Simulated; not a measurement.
Single-point calculation of OsO2 (part 1 of 2)

The run: single-point calculation of OsO2 (P4₂/mnm, 6 atoms in the cell). Method and program: DFT PBE+U, scalar-relativistic, plane waves, PAW, Ueff = 3 eV on Os atom 1 d; Ueff = 3 eV on Os atom 2 d, spin-polarised.

The structure derives from an entry of the Crystallography Open Database. It belongs to a series of runs on one base structure; here: random orbitals: harmonics, high filling. Figures and captions count atoms from 1; the log counts them from 0 in places.

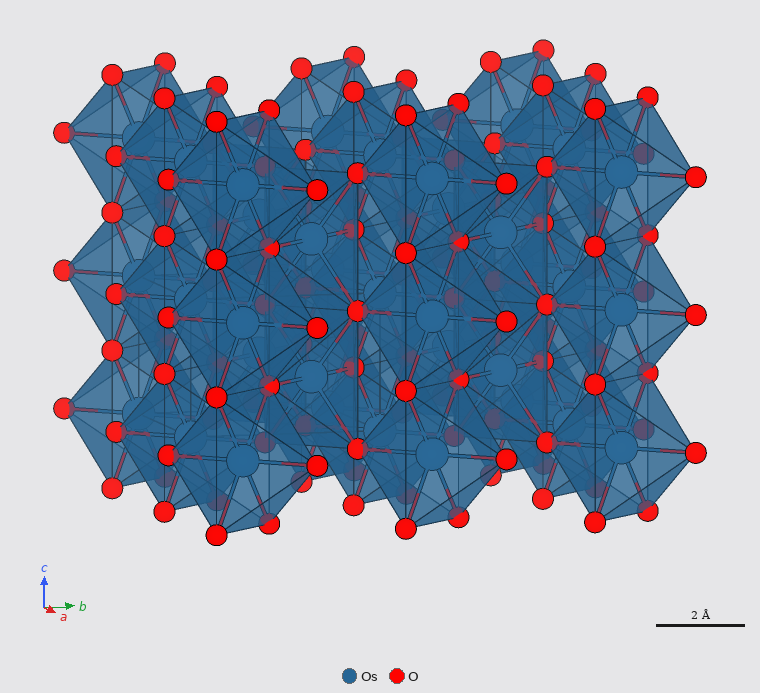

**Figure 1.** The input geometry (polyhedral view of the cell of the calculation, repeated 2 × 2 × 2, seen slightly off an axis; polyhedra are completed across the faces of the cell).

## The input
```yaml
crystal:
  lattice:
    - [4.50030066, 0.0, 0.0]
    - [0.0, 4.50030066, 0.0]
    - [0.0, 0.0, 3.18390046]
  atoms:
    - { symbol: Os, position: [0.0, 0.0, 0.0], spin: 4.0 }
    - { symbol: Os, position: [0.5, 0.5, 0.5], spin: 4.0 }
    - { symbol: O, position: [0.3081, 0.3081, 0.0] }
    - { symbol: O, position: [0.1919, 0.8081, 0.5] }
    - { symbol: O, position: [0.6919, 0.6919, 0.0] }
    - { symbol: O, position: [0.8081, 0.1919, 0.5] }
basis:
  ecutwfc: 420
  ecutrho_ratio: 4
kpoints:
  mp_grid: { grid: [4, 4, 6] }
hamiltonian:
  xc: pbe
  hubbard:
    sites:
      - { site: 0, l: d, u_eff: 3.0, starting_ns: [{ spin: up, occupation_matrix: s0up }, { spin: down, occupation_matrix: s0down }] }
      - { site: 1, l: d, u_eff: 3.0, starting_ns: [{ spin: up, occupation_matrix: s1up }, { spin: down, occupation_matrix: s1down }] }
    occupation_matrices:
      s0up:
        matrix:
          - [0.97, 0.0, 0.0, 0.0, 0.0]
          - [0.0, 0.97, 0.0, 0.0, 0.0]
          - [0.0, 0.0, 0.97, 0.0, 0.0]
          - [0.0, 0.0, 0.0, 0.97, 0.0]
          - [0.0, 0.0, 0.0, 0.0, 0.02]
      s0down:
        matrix:
          - [0.02, 0.0, 0.0, 0.0, 0.0]
          - [0.0, 0.02, 0.0, 0.0, 0.0]
          - [0.0, 0.0, 0.02, 0.0, 0.0]
          - [0.0, 0.0, 0.0, 0.02, 0.0]
          - [0.0, 0.0, 0.0, 0.0, 0.02]
      s1up:
        matrix:
          - [0.97, 0.0, 0.0, 0.0, 0.0]
          - [0.0, 0.97, 0.0, 0.0, 0.0]
          - [0.0, 0.0, 0.97, 0.0, 0.0]
          - [0.0, 0.0, 0.0, 0.97, 0.0]
          - [0.0, 0.0, 0.0, 0.0, 0.02]
      s1down:
        matrix:
          - [0.02, 0.0, 0.0, 0.0, 0.0]
          - [0.0, 0.02, 0.0, 0.0, 0.0]
          - [0.0, 0.0, 0.02, 0.0, 0.0]
          - [0.0, 0.0, 0.0, 0.02, 0.0]
          - [0.0, 0.0, 0.0, 0.0, 0.02]
    ns_hold: until_converged
scf:
  occupations: { method: gaussian, width: 0.05 }
  lower_state_search: "off"
  max_iter: 150
output:
  forces: true
  stress: true
  eigenvalues: true
  populations: true
  hubbard: { sites: [{ site: 0, l: d }, { site: 1, l: d }] }
  write_density: true
  write_potential: true
  elf: true
  volumetric_format: npy
magnetization:
  spin_polarized: true
```

Command:
```bash
dft run input.yaml --threads 4 --pin off --max-ram 6144MiB --backend cpu --events-out ev --progress --plain --runs-dir out
```

## What the program printed
```
Os: projections on atomic orbitals take those of the free atom [Kr 4d10 4f14] 5s2 5p6 5d6 6s2, of charge +0.00 (hamiltonian.pseudopotentials.projection_atoms); the dataset's partial waves leave at most 7.8e-5 of an orbital's norm unspanned inside its sphere
O: projections on atomic orbitals take those of the free atom [He] 2s2 2p4, of charge +0.00 (hamiltonian.pseudopotentials.projection_atoms); the dataset's partial waves leave at most 1.9e-8 of an orbital's norm unspanned inside its sphere
Engine: dft, aarch64-unknown-linux-gnu
Pseudopotentials: kind: paw
Pseudopotential: Os, paw, valence charge 16, recommended cutoff 420 eV (normal), Os.paw
Pseudopotential: O, paw, valence charge 6, recommended cutoff 420 eV (normal), O.paw
Functional definition: PBE
  parameter kappa = 0.804
  parameter beta = 0.06672455060314922
  exchange = pbe_x(kappa = kappa, mu = beta*pi^2/3)
  correlation = pbe_c(beta = beta)
Crystal: 6 atoms, lattice volume = 64.483 Å³
Basis set: ecut = 420 eV, 1243 PW (Γ), exchange–correlation on 64×64×48 points (8 copies of the dense FFT grid, shifted against one another)
Bands: 39, of which v1, the nominal top of the filled ones, is band 28 counted from 1 (27 counted from 0)
Symmetry: 16 space group operations
Space group: P42/mnm (ITA 136), of the structure as read, at distance tolerance 4.0e-5 Å
Magnetic group: BNS 136.495 (UNI 1155), of the structure as read, at distance tolerance 4.0e-5 Å
k-points: 24 of 96
Non-local potential: Os, projectors of the file, l = 0: 3, l = 1: 2, l = 2: 2, l = 3: 1
Non-local potential: O, projectors of the file, l = 0: 2, l = 1: 2, l = 2: 1
PAW form: soft (Blöchl's): semilocal exchange-correlation on the pseudo side does not see the compensation charge
PAW one-centre angular grid: Os, 590 points (default); XC on 64 Gauss nodes
PAW one-centre angular grid: O, 110 points (default); XC on 64 Gauss nodes
Initial density: superposition of atomic densities (chi_scale 0.1, normalization cell, long waves kept (reshape's long-wave potential 0.00 eV rms))
Starting moments: Σ|m| = 8 μB on 2 of 6 sites
Initial wavefunctions: pseudopotential atomic-orbital guess
Functional: x = pbe(κ = 0.804, μ = 0.2195149727645171), c = pbe(β = 0.06672455060314922)
SCF iter   1: F=—  HF=-25021.997580 eV  |F-HF|=—  |Δ(HF+E_count)|=         —  Δρ=9.94e-2 (↑9.71e-2 ↓9.94e-2)  dr2=2.38e0  dr2_m=4.77e0  M=5.004 μB ∫|m|=5.242 μB  β_m=0.30  ethr=3.10e-3  ⟨swp⟩=6.0  Hψ=6937  notcnv=0
preconditioner: auto → Resta (q_TF=auto, 2.665 Å⁻¹)  ε∞=5.1  [insulator: Δε(μ)=0.085 eV  Ē_g=14.477 eV  σ=0.050 eV  W_gap=0.77  n_scr=18 (ndim 8)  ℏωp=29.2 eV  f_vac=0.000  D(μ)=2.62/eV (n_scr^D=18)  ε∞_Penn≈5.1]
spin=Collinear: Resta preconditioning applied to the charge; magnetization (m = ρ↑ − ρ↓) channel mixes plain (no charge-response kernel on spin).
SCF iter   2: F=—  HF=-25022.243344 eV  |F-HF|=—  |Δ(HF+E_count)|=   2.46e-1  Δρ=7.35e-2 (↑6.81e-2 ↓7.35e-2)  dr2=7.27e-1  dr2_m=2.59e0  M=4.833 μB ∫|m|=5.073 μB  β_m=0.30  ethr=3.10e-3  ⟨swp⟩=2.0  Hψ=2598  notcnv=0  defer=173
preconditioner: auto → Kerker (q_TF=auto, 2.665 Å⁻¹)  [metal: Δε(μ)=0.024 eV  Ē_g=14.321 eV  σ=0.050 eV  W_gap=0.26  n_scr=18 (ndim 8)  ℏωp=29.2 eV  f_vac=0.000  D(μ)=3.70/eV (n_scr^D=38)]
spin=Collinear: Kerker preconditioning applied to the charge; magnetization (m = ρ↑ − ρ↓) channel mixes plain (no charge-response kernel on spin).
SCF iter   3: F=—  HF=-25022.511162 eV  |F-HF|=—  |Δ(HF+E_count)|=   2.68e-1  Δρ=5.54e-2 (↑5.06e-2 ↓5.54e-2)  dr2=1.96e-1  dr2_m=1.54e0  M=4.522 μB ∫|m|=4.793 μB  β_m=0.30  ethr=1.30e-3  ⟨swp⟩=2.5  Hψ=2868  notcnv=0  defer=175
SCF iter   4: F=—  HF=-25022.722821 eV  |F-HF|=—  |Δ(HF+E_count)|=   2.12e-1  Δρ=4.13e-2 (↑4.13e-2 ↓3.87e-2)  dr2=1.59e-2  dr2_m=9.39e-1  M=4.233 μB ∫|m|=4.534 μB  β_m=0.30  ethr=3.50e-4  ⟨swp⟩=2.4  Hψ=2929  notcnv=0  defer=171
SCF iter   5: F=—  HF=-25022.851554 eV  |F-HF|=—  |Δ(HF+E_count)|=   1.29e-1  Δρ=3.01e-2 (↑3.01e-2 ↓2.89e-2)  dr2=8.70e-3  dr2_m=5.10e-1  M=4.167 μB ∫|m|=4.460 μB  β_m=0.30  ethr=2.84e-5  ⟨swp⟩=2.3  Hψ=3358  notcnv=0  defer=173
SCF iter   6: F=—  HF=-25022.924187 eV  |F-HF|=—  |Δ(HF+E_count)|=   7.26e-2  Δρ=2.12e-2 (↑2.08e-2 ↓2.12e-2)  dr2=1.54e-3  dr2_m=2.59e-1  M=4.167 μB ∫|m|=4.444 μB  β_m=0.30  ethr=1.55e-5  ⟨swp⟩=2.0  Hψ=3151  notcnv=0  defer=173
SCF iter   7: F=—  HF=-25022.959919 eV  |F-HF|=—  |Δ(HF+E_count)|=   3.57e-2  Δρ=1.53e-2 (↑1.50e-2 ↓1.53e-2)  dr2=1.17e-3  dr2_m=1.35e-1  M=4.166 μB ∫|m|=4.431 μB  β_m=0.30  ethr=2.76e-6  ⟨swp⟩=2.0  Hψ=2970  notcnv=0  defer=173
Mixer restart at iter 7: flushing history
spin-set hold released at iteration 7 (site moments contracting): the magnetisation degrees of freedom join the quasi-Newton model from the next iteration; the mixer history was flushed
SCF iter   8: F=—  HF=-25022.979041 eV  |F-HF|=—  |Δ(HF+E_count)|=   1.91e-2  Δρ=1.12e-2 (↑1.10e-2 ↓1.12e-2)  dr2=8.35e-4  dr2_m=7.21e-2  M=4.159 μB ∫|m|=4.415 μB  β_m=0.65  ethr=2.09e-6  ⟨swp⟩=2.0  Hψ=2956  notcnv=0  defer=173
SCF iter   9: F=—  HF=-25023.006043 eV  |F-HF|=—  |Δ(HF+E_count)|=   2.70e-2  Δρ=2.74e-3 (↑2.74e-3 ↓2.68e-3)  dr2=1.54e-3  dr2_m=3.11e-3  M=4.017 μB ∫|m|=4.261 μB  β_m=0.82  ethr=1.49e-6  ⟨swp⟩=2.9  Hψ=3522  notcnv=0  defer=173
SCF iter  10: F=—  HF=-25023.007891 eV  |F-HF|=—  |Δ(HF+E_count)|=   1.85e-3  Δρ=1.22e-3 (↑1.22e-3 ↓1.22e-3)  dr2=4.23e-4  dr2_m=5.48e-4  M=4.003 μB ∫|m|=4.240 μB  β_m=0.91  ethr=1.49e-6  ⟨swp⟩=2.4  Hψ=3037  notcnv=0  defer=173
SCF iter  11: F=—  HF=-25023.008353 eV  |F-HF|=—  |Δ(HF+E_count)|=   4.62e-4  Δρ=4.42e-4 (↑4.42e-4 ↓3.35e-4)  dr2=9.80e-5  dr2_m=5.40e-5  M=4.000 μB ∫|m|=4.230 μB  β_m=0.78  ethr=7.55e-7  ⟨swp⟩=2.0  Hψ=2910  notcnv=0  defer=173
SCF iter  12: F=—  HF=-25023.008359 eV  |F-HF|=—  |Δ(HF+E_count)|=   6.10e-6  Δρ=1.06e-4 (↑1.06e-4 ↓8.97e-5)  dr2=9.35e-6  dr2_m=2.96e-6  M=4.000 μB ∫|m|=4.231 μB  β_m=0.89  ethr=1.75e-7  ⟨swp⟩=2.0  Hψ=2500  notcnv=0  defer=173
SCF iter  13: F=—  HF=-25023.008363 eV  |F-HF|=—  |Δ(HF+E_count)|=   3.56e-6  Δρ=1.84e-5 (↑1.62e-5 ↓1.84e-5)  dr2=9.61e-7  dr2_m=2.07e-8  M=4.000 μB ∫|m|=4.231 μB  β_m=0.95  ethr=1.67e-8  ⟨swp⟩=2.2  Hψ=2606  notcnv=0  defer=173
SCF iter  14: F=—  HF=-25023.008364 eV  |F-HF|=—  |Δ(HF+E_count)|=   5.55e-7  Δρ=8.31e-6 (↑6.44e-6 ↓8.31e-6)  dr2=8.27e-8  dr2_m=1.41e-8  M=4.000 μB ∫|m|=4.231 μB  β_m=0.95  ethr=1.72e-9  ⟨swp⟩=2.0  Hψ=2374  notcnv=0  defer=173
Mixer restart at iter 14: flushing history
SCF iter  15: F=—  HF=-25023.010857 eV  |F-HF|=—  |Δ(HF+E_count)|=         —  Δρ=2.41e-5 (↑2.41e-5 ↓2.09e-5)  dr2=7.79e-7  dr2_m=1.32e-7  M=4.000 μB ∫|m|=4.231 μB  β_m=0.95  ethr=1.48e-10  ⟨swp⟩=2.2  Hψ=2825  notcnv=0  defer=173
SCF iter  16: F=—  HF=-25027.710577 eV  |F-HF|=—  |Δ(HF+E_count)|=    4.70e0  Δρ=3.40e-2 (↑2.00e-2 ↓3.40e-2)  dr2=6.53e-1  dr2_m=2.49e-1  M=3.105 μB ∫|m|=3.198 μB  β_m=0.04  ethr=1.48e-10  ⟨swp⟩=6.7  Hψ=7392  notcnv=0  defer=173
SCF iter  17: F=—  HF=-25027.733825 eV  |F-HF|=—  |Δ(HF+E_count)|=   2.32e-2  Δρ=3.36e-2 (↑2.00e-2 ↓3.36e-2)  dr2=6.11e-1  dr2_m=2.49e-1  M=3.058 μB ∫|m|=3.152 μB  β_m=0.02  ethr=1.48e-10  ⟨swp⟩=4.1  Hψ=5911  notcnv=0  defer=182
SCF iter  18: F=—  HF=-25027.759209 eV  |F-HF|=—  |Δ(HF+E_count)|=   2.54e-2  Δρ=3.37e-2 (↑2.01e-2 ↓3.37e-2)  dr2=6.06e-1  dr2_m=2.50e-1  M=2.997 μB ∫|m|=3.095 μB  β_m=0.14  ethr=1.48e-10  ⟨swp⟩=4.3  Hψ=5234  notcnv=0  defer=182
SCF iter  19: F=—  HF=-25027.847034 eV  |F-HF|=—  |Δ(HF+E_count)|=   8.78e-2  Δρ=3.13e-2 (↑1.93e-2 ↓3.13e-2)  dr2=4.76e-1  dr2_m=2.25e-1  M=2.871 μB ∫|m|=2.971 μB  β_m=0.29  ethr=1.48e-10  ⟨swp⟩=5.7  Hψ=7111  notcnv=0  defer=182
SCF iter  20: F=—  HF=-25027.835716 eV  |F-HF|=—  |Δ(HF+E_count)|=   1.13e-2  Δρ=2.59e-2 (↑1.63e-2 ↓2.59e-2)  dr2=2.71e-1  dr2_m=1.59e-1  M=2.958 μB ∫|m|=3.020 μB  β_m=1.00  ethr=1.48e-10  ⟨swp⟩=5.7  Hψ=7308  notcnv=0  defer=182
SCF iter  21: F=—  HF=-25027.953037 eV  |F-HF|=—  |Δ(HF+E_count)|=   1.17e-1  Δρ=2.63e-2 (↑2.04e-2 ↓2.63e-2)  dr2=2.68e-1  dr2_m=2.09e-1  M=2.742 μB ∫|m|=2.774 μB  β_m=0.69  ethr=1.48e-10  ⟨swp⟩=5.4  Hψ=7518  notcnv=0  defer=204
SCF iter  22: F=—  HF=-25027.958704 eV  |F-HF|=—  |Δ(HF+E_count)|=   5.67e-3  Δρ=2.61e-2 (↑2.04e-2 ↓2.61e-2)  dr2=2.28e-1  dr2_m=2.11e-1  M=2.811 μB ∫|m|=2.847 μB  β_m=0.67  ethr=1.48e-10  ⟨swp⟩=5.5  Hψ=6385  notcnv=0  defer=206
SCF iter  23: F=—  HF=-25028.096266 eV  |F-HF|=—  |Δ(HF+E_count)|=   1.38e-1  Δρ=2.46e-2 (↑1.79e-2 ↓2.46e-2)  dr2=1.91e-1  dr2_m=1.73e-1  M=2.340 μB ∫|m|=2.371 μB  β_m=0.23  ethr=1.48e-10  ⟨swp⟩=5.9  Hψ=7212  notcnv=0  defer=206
SCF iter  24: F=—  HF=-25028.088410 eV  |F-HF|=—  |Δ(HF+E_count)|=   7.86e-3  Δρ=2.39e-2 (↑1.31e-2 ↓2.39e-2)  dr2=1.58e-1  dr2_m=1.19e-1  M=2.245 μB ∫|m|=2.271 μB  β_m=0.33  ethr=1.48e-10  ⟨swp⟩=5.7  Hψ=7476  notcnv=0  defer=206
SCF iter  25: F=—  HF=-25028.199163 eV  |F-HF|=—  |Δ(HF+E_count)|=   1.11e-1  Δρ=2.61e-2 (↑1.67e-2 ↓2.61e-2)  dr2=1.86e-1  dr2_m=1.58e-1  M=1.228 μB ∫|m|=1.281 μB  β_m=0.68  ethr=1.48e-10  ⟨swp⟩=5.7  Hψ=7393  notcnv=0  defer=204
SCF iter  26: F=—  HF=-25028.572108 eV  |F-HF|=—  |Δ(HF+E_count)|=   3.73e-1  Δρ=1.47e-2 (↑1.47e-2 ↓1.14e-2)  dr2=2.50e-1  dr2_m=1.49e-2  M=0.336 μB ∫|m|=1.160 μB  β_m=0.81  ethr=1.48e-10  ⟨swp⟩=6.1  Hψ=8456  notcnv=0  defer=206
SCF iter  27: F=—  HF=-25028.497291 eV  |F-HF|=—  |Δ(HF+E_count)|=   7.48e-2  Δρ=1.11e-2 (↑8.56e-3 ↓1.11e-2)  dr2=9.11e-2  dr2_m=2.61e-2  M=1.789 μB ∫|m|=1.811 μB  β_m=0.74  ethr=1.48e-10  ⟨swp⟩=6.2  Hψ=8746  notcnv=0  defer=208
SCF iter  28: F=—  HF=-25028.530319 eV  |F-HF|=—  |Δ(HF+E_count)|=   3.30e-2  Δρ=4.50e-3 (↑4.50e-3 ↓3.57e-3)  dr2=1.73e-2  dr2_m=4.97e-3  M=1.641 μB ∫|m|=1.664 μB  β_m=0.87  ethr=1.48e-10  ⟨swp⟩=5.3  Hψ=7348  notcnv=0  defer=206
SCF iter  29: F=—  HF=-25028.574943 eV  |F-HF|=—  |Δ(HF+E_count)|=   4.46e-2  Δρ=7.34e-3 (↑7.34e-3 ↓6.94e-3)  dr2=5.68e-3  dr2_m=2.75e-2  M=0.980 μB ∫|m|=1.035 μB  β_m=0.87  ethr=1.48e-10  ⟨swp⟩=5.8  Hψ=7195  notcnv=0  defer=206
SCF iter  30: F=—  HF=-25028.580888 eV  |F-HF|=—  |Δ(HF+E_count)|=   5.94e-3  Δρ=6.55e-3 (↑6.55e-3 ↓6.19e-3)  dr2=4.07e-3  dr2_m=2.18e-2  M=0.979 μB ∫|m|=1.037 μB  β_m=0.93  ethr=1.48e-10  ⟨swp⟩=4.1  Hψ=5311  notcnv=0  defer=206
SCF iter  31: F=—  HF=-25028.566428 eV  |F-HF|=—  |Δ(HF+E_count)|=   1.45e-2  Δρ=7.96e-3 (↑7.96e-3 ↓7.68e-3)  dr2=5.46e-3  dr2_m=3.39e-2  M=0.987 μB ∫|m|=1.040 μB  β_m=0.97  ethr=1.48e-10  ⟨swp⟩=4.5  Hψ=5400  notcnv=0  defer=206
SCF iter  32: F=—  HF=-25028.558049 eV  |F-HF|=—  |Δ(HF+E_count)|=   8.38e-3  Δρ=8.44e-3 (↑8.44e-3 ↓7.94e-3)  dr2=6.19e-3  dr2_m=3.73e-2  M=1.019 μB ∫|m|=1.068 μB  β_m=0.84  ethr=1.48e-10  ⟨swp⟩=4.0  Hψ=5157  notcnv=0  defer=206
SCF iter  33: F=—  HF=-25028.556053 eV  |F-HF|=—  |Δ(HF+E_count)|=   2.00e-3  Δρ=8.24e-3 (↑8.24e-3 ↓7.72e-3)  dr2=5.51e-3  dr2_m=3.56e-2  M=1.042 μB ∫|m|=1.091 μB  β_m=0.22  ethr=1.48e-10  ⟨swp⟩=3.6  Hψ=4608  notcnv=0  defer=206
SCF iter  34: F=—  HF=-25028.561102 eV  |F-HF|=—  |Δ(HF+E_count)|=   5.05e-3  Δρ=7.74e-3 (↑7.74e-3 ↓7.18e-3)  dr2=5.24e-3  dr2_m=3.08e-2  M=1.047 μB ∫|m|=1.104 μB  β_m=0.38  ethr=1.48e-10  ⟨swp⟩=4.1  Hψ=5260  notcnv=0  defer=206
SCF iter  35: F=—  HF=-25028.555455 eV  |F-HF|=—  |Δ(HF+E_count)|=   5.65e-3  Δρ=8.61e-3 (↑8.61e-3 ↓8.19e-3)  dr2=6.99e-3  dr2_m=3.89e-2  M=1.021 μB ∫|m|=1.066 μB  β_m=0.08  ethr=1.48e-10  ⟨swp⟩=4.7  Hψ=5564  notcnv=0  defer=206
SCF iter  36: F=—  HF=-25028.563037 eV  |F-HF|=—  |Δ(HF+E_count)|=   7.58e-3  Δρ=7.97e-3 (↑7.97e-3 ↓7.48e-3)  dr2=5.47e-3  dr2_m=3.30e-2  M=1.020 μB ∫|m|=1.078 μB  β_m=0.01  ethr=1.48e-10  ⟨swp⟩=4.5  Hψ=5473  notcnv=0  defer=206
SCF iter  37: F=—  HF=-25028.557206 eV  |F-HF|=—  |Δ(HF+E_count)|=   5.83e-3  Δρ=6.49e-3 (↑6.49e-3 ↓5.43e-3)  dr2=2.83e-3  dr2_m=1.89e-2  M=1.142 μB ∫|m|=1.197 μB  β_m=0.34  ethr=1.48e-10  ⟨swp⟩=4.9  Hψ=5805  notcnv=0  defer=206
SCF iter  38: F=—  HF=-25028.595039 eV  |F-HF|=—  |Δ(HF+E_count)|=   3.78e-2  Δρ=2.78e-3 (↑2.39e-3 ↓2.78e-3)  dr2=1.68e-3  dr2_m=3.17e-3  M=0.971 μB ∫|m|=1.199 μB  β_m=0.57  ethr=1.48e-10  ⟨swp⟩=5.3  Hψ=6832  notcnv=0  defer=206
SCF iter  39: F=—  HF=-25028.593751 eV  |F-HF|=—  |Δ(HF+E_count)|=   1.29e-3  Δρ=3.74e-3 (↑3.40e-3 ↓3.74e-3)  dr2=2.91e-3  dr2_m=6.02e-3  M=0.829 μB ∫|m|=1.250 μB  β_m=0.54  ethr=1.48e-10  ⟨swp⟩=5.3  Hψ=6846  notcnv=0  defer=206
SCF iter  40: F=—  HF=-25028.599653 eV  |F-HF|=—  |Δ(HF+E_count)|=   5.90e-3  Δρ=3.45e-3 (↑3.03e-3 ↓3.45e-3)  dr2=3.48e-3  dr2_m=4.61e-3  M=0.978 μB ∫|m|=1.111 μB  β_m=0.83  ethr=1.48e-10  ⟨swp⟩=5.4  Hψ=6776  notcnv=0  defer=208
SCF iter  41: F=—  HF=-25028.598417 eV  |F-HF|=—  |Δ(HF+E_count)|=   1.24e-3  Δρ=3.68e-3 (↑3.47e-3 ↓3.68e-3)  dr2=3.24e-3  dr2_m=6.00e-3  M=0.979 μB ∫|m|=1.109 μB  β_m=0.13  ethr=1.48e-10  ⟨swp⟩=3.9  Hψ=4889  notcnv=0  defer=208
SCF iter  42: F=—  HF=-25028.605028 eV  |F-HF|=—  |Δ(HF+E_count)|=   6.61e-3  Δρ=4.10e-3 (↑4.10e-3 ↓3.88e-3)  dr2=2.95e-3  dr2_m=7.77e-3  M=0.963 μB ∫|m|=1.050 μB  β_m=0.07  ethr=1.48e-10  ⟨swp⟩=5.3  Hψ=6400  notcnv=0  defer=208
SCF iter  43: F=—  HF=-25028.601733 eV  |F-HF|=—  |Δ(HF+E_count)|=   3.30e-3  Δρ=5.07e-3 (↑5.07e-3 ↓4.83e-3)  dr2=2.98e-3  dr2_m=1.29e-2  M=0.969 μB ∫|m|=1.006 μB  β_m=0.14  ethr=1.48e-10  ⟨swp⟩=5.2  Hψ=6188  notcnv=0  defer=208
SCF iter  44: F=—  HF=-25028.595314 eV  |F-HF|=—  |Δ(HF+E_count)|=   6.42e-3  Δρ=9.13e-3 (↑8.67e-3 ↓9.13e-3)  dr2=1.10e-2  dr2_m=4.26e-2  M=0.968 μB ∫|m|=0.993 μB  β_m=0.18  ethr=1.48e-10  ⟨swp⟩=5.5  Hψ=7205  notcnv=0  defer=208  recentre
SCF iter  45: F=—  HF=-25028.603588 eV  |F-HF|=—  |Δ(HF+E_count)|=   8.27e-3  Δρ=1.06e-2 (↑9.07e-3 ↓1.06e-2)  dr2=1.77e-2  dr2_m=5.18e-2  M=0.918 μB ∫|m|=0.944 μB  β_m=0.24  ethr=1.48e-10  ⟨swp⟩=4.9  Hψ=6237  notcnv=0  defer=204
```

Timing: the run behind this (6 atoms in its input) took 32 s of wall time on 4 threads of Arm Neoverse V1, with a peak memory of 0.63 GiB. The host was shared with other jobs. The program was a development build.
